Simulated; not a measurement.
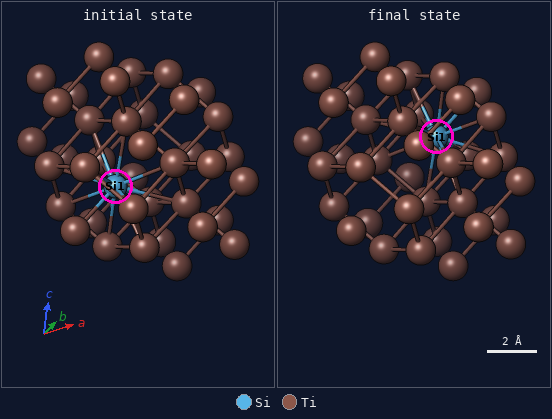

The two relaxed end points of a path for a defect cell of composition Ti16Si (17 atoms in the cell). A ball-and-stick model of the atoms within 5.7 Å of the middle of the path, seen slightly off an axis. The moving atom is ringed, with any periodic copies. Bonds to atoms that aren't drawn are left out.

Theory: DFT PBE, scalar-relativistic, plane waves, PAW.

Input file:
```yaml
crystal:
  lattice:
    - [2.2897681504, -3.9659947741, 5.6643452958]
    - [2.2897681504, 3.9659947741, 5.6643452958]
    - [-4.5795363009, 0.0, 5.6643452958]
  atoms:
    - { symbol: Si, position: [0.3265546731, 0.3265546731, 0.3265546731] }
    - { symbol: Ti, position: [0.6671223011, 0.6671223011, 0.6671223011] }
    - { symbol: Ti, position: [0.8325953062, 0.8325953062, 0.8325953062] }
    - { symbol: Ti, position: [1.0009388254, 0.0009388254, 0.0009388254] }
    - { symbol: Ti, position: [0.1659751977, 0.1659751977, 0.1659751977] }
    - { symbol: Ti, position: [0.7493766078, 0.4167583789, 0.0820026149] }
    - { symbol: Ti, position: [0.925756629, 0.5816111616, 0.247901456] }
    - { symbol: Ti, position: [0.0820026149, 0.7493766078, 0.4167583789] }
    - { symbol: Ti, position: [0.247901456, 0.925756629, 0.5816111616] }
    - { symbol: Ti, position: [0.4167583789, 0.0820026149, 0.7493766078] }
    - { symbol: Ti, position: [0.5816111616, 0.247901456, 0.925756629] }
    - { symbol: Ti, position: [0.0820026149, 0.4167583789, 0.7493766078] }
    - { symbol: Ti, position: [0.247901456, 0.5816111616, 0.925756629] }
    - { symbol: Ti, position: [0.4167583789, 0.7493766078, 0.0820026149] }
    - { symbol: Ti, position: [0.5816111616, 0.925756629, 0.247901456] }
    - { symbol: Ti, position: [0.7493766078, 0.0820026149, 0.4167583789] }
    - { symbol: Ti, position: [0.925756629, 0.247901456, 0.5816111616] }
basis:
  ecutwfc: 420
  xc_grid: 2
kpoints:
  mp_grid: { grid: [4, 4, 4], shift: [0.5, 0.5, 0.5] }
hamiltonian:
  xc: pbe
scf:
  occupations: { method: gaussian, width: 0.1 }
output:
  forces: true
neb:
  images: 5
  f_tol: 0.05
  max_iterations: 70
  order_check: false
  final_atoms:
    - { symbol: Si, position: [0.506778661, 0.506778661, 0.506778661] }
    - { symbol: Ti, position: [0.6673581236, 0.6673581236, 0.6673581236] }
    - { symbol: Ti, position: [0.8323945188, 0.8323945188, 0.8323945188] }
    - { symbol: Ti, position: [1.0007380308, 0.0007380308, 0.0007380308] }
    - { symbol: Ti, position: [0.1662110446, 0.1662110446, 0.1662110446] }
    - { symbol: Ti, position: [0.7513307183, 0.4165749466, 0.0839567337] }
    - { symbol: Ti, position: [0.9075766994, 0.5854318756, 0.2517221703] }
    - { symbol: Ti, position: [0.0839567337, 0.7513307183, 0.4165749466] }
    - { symbol: Ti, position: [0.2517221703, 0.9075766994, 0.5854318756] }
    - { symbol: Ti, position: [0.4165749466, 0.0839567337, 0.7513307183] }
    - { symbol: Ti, position: [0.5854318756, 0.2517221703, 0.9075766994] }
    - { symbol: Ti, position: [0.0839567337, 0.4165749466, 0.7513307183] }
    - { symbol: Ti, position: [0.2517221703, 0.5854318756, 0.9075766994] }
    - { symbol: Ti, position: [0.4165749466, 0.7513307183, 0.0839567337] }
    - { symbol: Ti, position: [0.5854318756, 0.9075766994, 0.2517221703] }
    - { symbol: Ti, position: [0.7513307183, 0.0839567337, 0.4165749466] }
    - { symbol: Ti, position: [0.9075766994, 0.2517221703, 0.5854318756] }
```

Run as
```bash
dft run input.yaml --threads 4 --pin off --max-ram 10240MiB --backend cpu --events-out ev --progress --plain --runs-dir out
```

Q: What barrier does the band find between them, and by what path?

A: The two ends have the same energy, and the highest point, image 3, lies 0.79 eV above the start. The Si atom travels furthest, 3.06 Å from end to end, along [1 1 1], on a straight line. At the highest image its nearest neighbour (Ti) is 2.66 Å away, against 2.73 Å at the start. The band converged in 3 iterations. The largest component of the band force went from 0.33 to 0.027 eV/Å. The climbing image converged on the top of the path. Its curvatures weren't checked.

Energies of the converged images:

| image | path (Å) | E (eV) |
| --- | --- | --- |
| 0 | 0.00 | 0.000 |
| 1 | 0.50 | 0.289 |
| 2 | 1.00 | 0.649 |
| 3 | 1.51 | 0.792 |
| 4 | 2.01 | 0.649 |
| 5 | 2.51 | 0.289 |
| 6 | 3.01 | 0.000 |

The geometry at the top of the path:

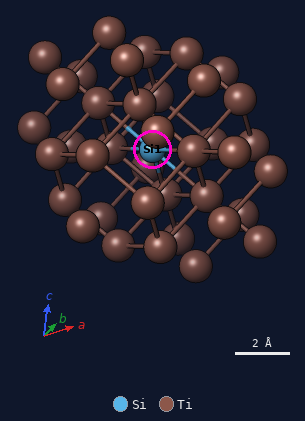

Limits of the set-up: the periodic images lie only 7.3 Å apart, so the values are limited by the cell's size.

Cost: 3.9 min on 4 threads of AMD EPYC 9R45 96-Core Processor (Zen 5) (shared host), peak memory 4.7 GiB.
